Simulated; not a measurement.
# Band-structure calculation of Rb2PdBr6 (part 2 of 2)

The same run, continued: Rb2PdBr6 (Fm-3m, 9 atoms in the cell); DFT, r2SCAN+rVV10, plane waves, PAW, no spin polarisation; cutoff 500 eV, 6×6×6 k-mesh, Fermi–Dirac smearing of 0.03 eV. The structure derives from a Materials Project entry. The geometry comes from this level: r2scan-rvv10.

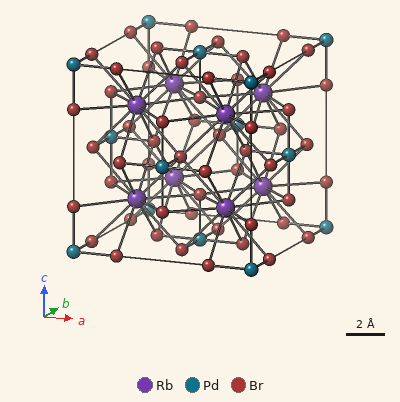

The structure (ball-and-stick view of the cell 4 times as large as that of the calculation, set on its symmetry axes, seen slightly off an axis).

**File rho_z.tsv**
```
# z_ang	rho[e/angstrom^3]
# format = dft-planar-average/11
# lattice	0.000000000	5.153445669	5.153445669
# lattice	5.153445669	0.000000000	5.153445669
# lattice	5.153445669	5.153445669	0.000000000
# sites	9
# site	37	7.730168504	7.730168504	7.730168504
# site	37	2.576722835	2.576722835	2.576722835
# site	46	0.000000000	0.000000000	0.000000000
# site	35	5.153445669	5.153445669	2.484064729
# site	35	7.822826610	5.153445669	5.153445669
# site	35	2.484064729	5.153445669	5.153445669
# site	35	5.153445669	2.484064729	5.153445669
# site	35	5.153445669	7.822826610	5.153445669
# site	35	5.153445669	5.153445669	7.822826610
0.000000	4.228770e-1
0.121468	4.141155e-1
0.242936	3.908418e-1
0.364404	3.600026e-1
0.485872	3.288981e-1
0.607339	3.040263e-1
0.728807	2.915488e-1
0.850275	2.955856e-1
0.971743	3.146157e-1
1.093211	3.410080e-1
1.214679	3.656624e-1
1.336147	3.830392e-1
1.457615	3.921856e-1
1.579082	3.949932e-1
1.700550	3.942815e-1
1.822018	3.922252e-1
1.943486	3.892191e-1
2.064954	3.834184e-1
2.186422	3.711726e-1
2.307890	3.487216e-1
2.429358	3.145778e-1
2.550825	2.709351e-1
2.672293	2.229855e-1
2.793761	1.766267e-1
2.915229	1.362320e-1
3.036697	1.037864e-1
3.158165	7.932960e-2
3.279633	6.191613e-2
3.401101	5.040754e-2
3.522568	4.387794e-2
3.644036	4.176251e-2
3.765504	4.387794e-2
3.886972	5.040754e-2
4.008440	6.191613e-2
4.129908	7.932960e-2
4.251376	1.037864e-1
4.372844	1.362320e-1
4.494312	1.766267e-1
4.615779	2.229855e-1
4.737247	2.709351e-1
4.858715	3.145778e-1
4.980183	3.487216e-1
5.101651	3.711726e-1
5.223119	3.834184e-1
5.344587	3.892191e-1
5.466055	3.922252e-1
5.587522	3.942815e-1
5.708990	3.949932e-1
5.830458	3.921856e-1
5.951926	3.830392e-1
6.073394	3.656624e-1
6.194862	3.410080e-1
6.316330	3.146157e-1
6.437798	2.955856e-1
6.559265	2.915488e-1
6.680733	3.040263e-1
6.802201	3.288981e-1
6.923669	3.600026e-1
7.045137	3.908418e-1
7.166605	4.141155e-1
```

**File v_z.tsv**
```
# z_ang	v_es[eV]	v_tot[eV]
# format = dft-planar-average/11
# xc	r2scan
# density_cutoff_ev	2500
# datasets	Rb=:simpson_from_first_knot:soft:shift=0	Pd=:simpson_from_first_knot:soft:shift=0	Br=:simpson_from_first_knot:soft:shift=0
# lattice	0.000000000	5.153445669	5.153445669
# lattice	5.153445669	0.000000000	5.153445669
# lattice	5.153445669	5.153445669	0.000000000
# sites	9
# site	37	7.730168504	7.730168504	7.730168504
# site	37	2.576722835	2.576722835	2.576722835
# site	46	0.000000000	0.000000000	0.000000000
# site	35	5.153445669	5.153445669	2.484064729
# site	35	7.822826610	5.153445669	5.153445669
# site	35	2.484064729	5.153445669	5.153445669
# site	35	5.153445669	2.484064729	5.153445669
# site	35	5.153445669	7.822826610	5.153445669
# site	35	5.153445669	5.153445669	7.822826610
0.000000	4.983648e0	-2.438660e0
0.121468	4.996547e0	-2.483496e0
0.242936	5.024688e0	-2.666639e0
0.364404	5.036496e0	-2.991968e0
0.485872	5.003409e0	-3.386493e0
0.607339	4.836377e0	-3.924788e0
0.728807	4.356474e0	-4.802275e0
0.850275	3.424150e0	-6.155920e0
0.971743	2.037586e0	-7.986260e0
1.093211	3.237736e-1	-1.015606e1
1.214679	-1.521866e0	-1.247315e1
1.336147	-3.283653e0	-1.472624e1
1.457615	-4.773906e0	-1.668560e1
1.579082	-5.863366e0	-1.813294e1
1.700550	-6.464630e0	-1.890151e1
1.822018	-6.523310e0	-1.891784e1
1.943486	-6.019911e0	-1.816744e1
2.064954	-4.971179e0	-1.667743e1
2.186422	-3.432354e0	-1.458188e1
2.307890	-1.506397e0	-1.208140e1
2.429358	6.418397e-1	-9.356936e0
2.550825	2.784157e0	-6.612547e0
2.672293	4.668917e0	-4.090028e0
2.793761	6.108225e0	-2.011597e0
2.915229	7.069695e0	-4.516204e-1
3.036697	7.682706e0	7.337908e-1
3.158165	8.114866e0	1.686921e0
3.279633	8.432186e0	2.447146e0
3.401101	8.640254e0	3.050839e0
3.522568	8.756891e0	3.445669e0
3.644036	8.794179e0	3.572259e0
3.765504	8.756891e0	3.445669e0
3.886972	8.640254e0	3.050839e0
4.008440	8.432186e0	2.447146e0
4.129908	8.114866e0	1.686921e0
4.251376	7.682706e0	7.337908e-1
4.372844	7.069695e0	-4.516204e-1
4.494312	6.108225e0	-2.011597e0
4.615779	4.668917e0	-4.090028e0
4.737247	2.784157e0	-6.612547e0
4.858715	6.418397e-1	-9.356936e0
4.980183	-1.506397e0	-1.208140e1
5.101651	-3.432354e0	-1.458188e1
5.223119	-4.971179e0	-1.667743e1
5.344587	-6.019911e0	-1.816744e1
5.466055	-6.523310e0	-1.891784e1
5.587522	-6.464630e0	-1.890151e1
5.708990	-5.863366e0	-1.813294e1
5.830458	-4.773906e0	-1.668560e1
5.951926	-3.283653e0	-1.472624e1
6.073394	-1.521866e0	-1.247315e1
6.194862	3.237736e-1	-1.015606e1
6.316330	2.037586e0	-7.986260e0
6.437798	3.424150e0	-6.155920e0
6.559265	4.356474e0	-4.802275e0
6.680733	4.836377e0	-3.924788e0
6.802201	5.003409e0	-3.386493e0
6.923669	5.036496e0	-2.991968e0
7.045137	5.024688e0	-2.666639e0
7.166605	4.996547e0	-2.483496e0
```

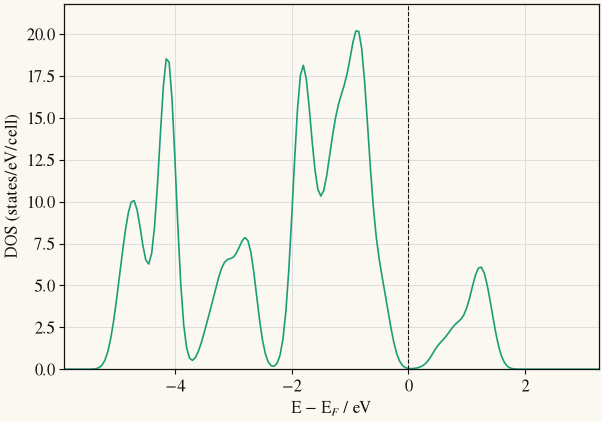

Density of states (the curve is built from the levels of the k mesh with Gaussians 0.3 eV wide, which also blur the band edges), with energies from the Fermi level. Small ripples come from the finite k-point mesh.

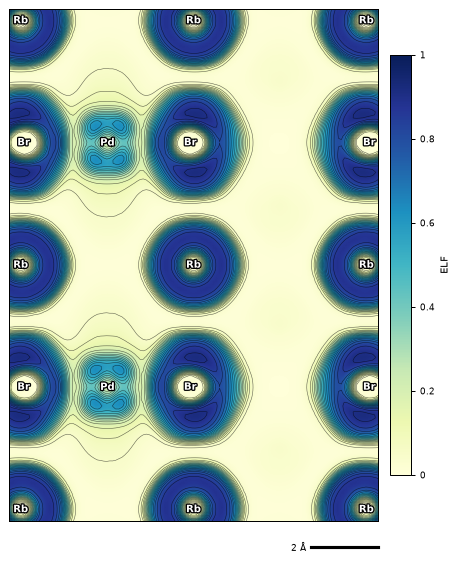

ELF on the (101) plane of the conventional cell. The section cuts through Rb, Pd and Br sites. Pd–Br (2.48 Å): the ELF is about 0.45 at the midpoint. The strong features right at Rb and Pd lie inside the PAW spheres (semicore, d or f shells) and say nothing about bonding. The fields are those of the smooth PAW valence density.

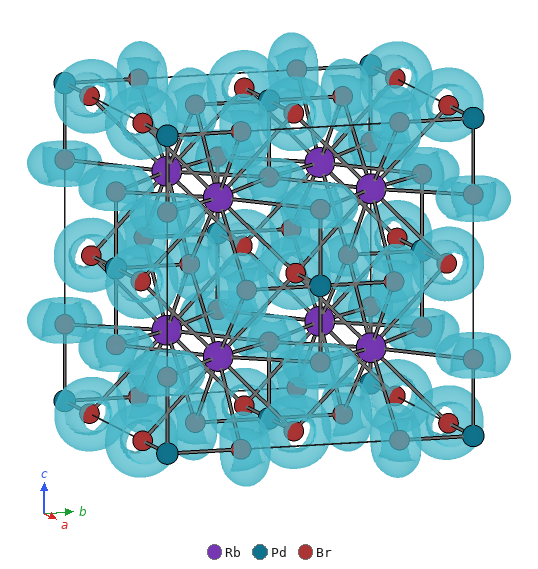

Isosurface of the electron localisation function at 0.85 (cyan), seen slightly off an axis. Core shells and regions of very low density are left out. Sticks mark near contacts. The outline is the cell set on symmetry axes. Profiles from the grid: Pd–Br (2.48 Å): the ELF is about 0.45 at the midpoint. Rb–Br (3.65 Å): the ELF is about 0.05 at the midpoint, as expected for ionic bonding with no shared pair.

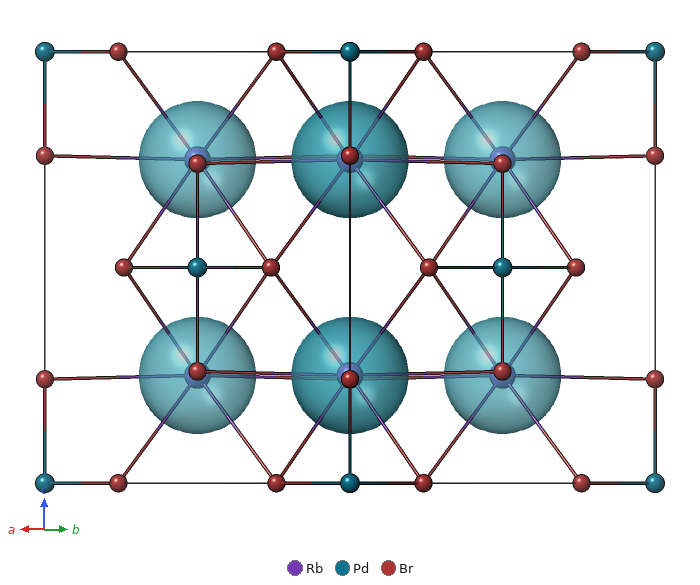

Isosurface of the valence charge density (pseudo) at 0.1 e/Å³ (cyan), seen along [110]. Sticks mark near contacts. The outline is the cell set on symmetry axes. At this value the density breaks into separate islands; it holds about 90 % of the electrons treated as valence (semicore included). It is pinched off along the Rb–Br (3.65 Å) contacts. On the grid the lowest density along these lines, outside the cores, is 0.51 e/Å³ (Pd–Br, 2.48 Å) and 0.05 e/Å³ (Rb–Br, 3.65 Å).

This output came from the following input.

**Input**
```yaml
crystal:
  lattice:
    - [0.0, 5.1534456693, 5.1534456693]
    - [5.1534456693, 0.0, 5.1534456693]
    - [5.1534456693, 5.1534456693, 0.0]
  atoms:
    - { symbol: Rb, position: [0.75, 0.75, 0.75] }
    - { symbol: Rb, position: [0.25, 0.25, 0.25] }
    - { symbol: Pd, position: [0.0, 0.0, 0.0] }
    - { symbol: Br, position: [0.2410100822, 0.2410100822, 0.7589899178] }
    - { symbol: Br, position: [0.2410100822, 0.7589899178, 0.7589899178] }
    - { symbol: Br, position: [0.7589899178, 0.2410100822, 0.2410100822] }
    - { symbol: Br, position: [0.2410100822, 0.7589899178, 0.2410100822] }
    - { symbol: Br, position: [0.7589899178, 0.2410100822, 0.7589899178] }
    - { symbol: Br, position: [0.7589899178, 0.7589899178, 0.2410100822] }
kpoints:
  mp_grid: { grid: [6, 6, 6] }
  band_path:
    path:
      - [0.0, 0.0, 0.0]
      - [0.5, 0.0, 0.5]
      - [0.625, 0.25, 0.625]
      - [0.375, 0.375, 0.75]
      - [0.5, 0.5, 0.5]
      - [0.5, 0.25, 0.75]
    npoints: 1
hamiltonian:
  xc: r2scan
  dispersion: rvv10
scf:
  occupations: { method: fermi_dirac, width: 0.03 }
  n_extra_bands: 6
output:
  forces: true
  stress: true
  eigenvalues: true
  write_density: true
  write_potential: true
  elf: true
  volumetric_format: npy
```

Run as:
```bash
dft run input.yaml --threads 4 --pin off --max-ram 4608MiB --backend cpu --events-out ev --progress --plain --runs-dir out
```

**Results in brief**

| quantity | value |
| --- | --- |
| outcome | converged |
| space group (tolerance 0.01 Å) | Fm-3m (225) |
| electrons treated | 78 |
| free energy | −30296.2824 eV |
| Fermi energy | 3.602 eV |
| band gap | 0.57 eV |
| pressure | 0.00 GPa |
| largest force (length of the vector) | 0.001 eV/Å |
| hardware | 4 threads of Intel Xeon @ 2.50GHz (Skylake/Cascade Lake), 189 GiB of memory available, shared host |
| wall time | 39 s (CPU time 2.2 min) |
| peak memory | 1.7 GiB |
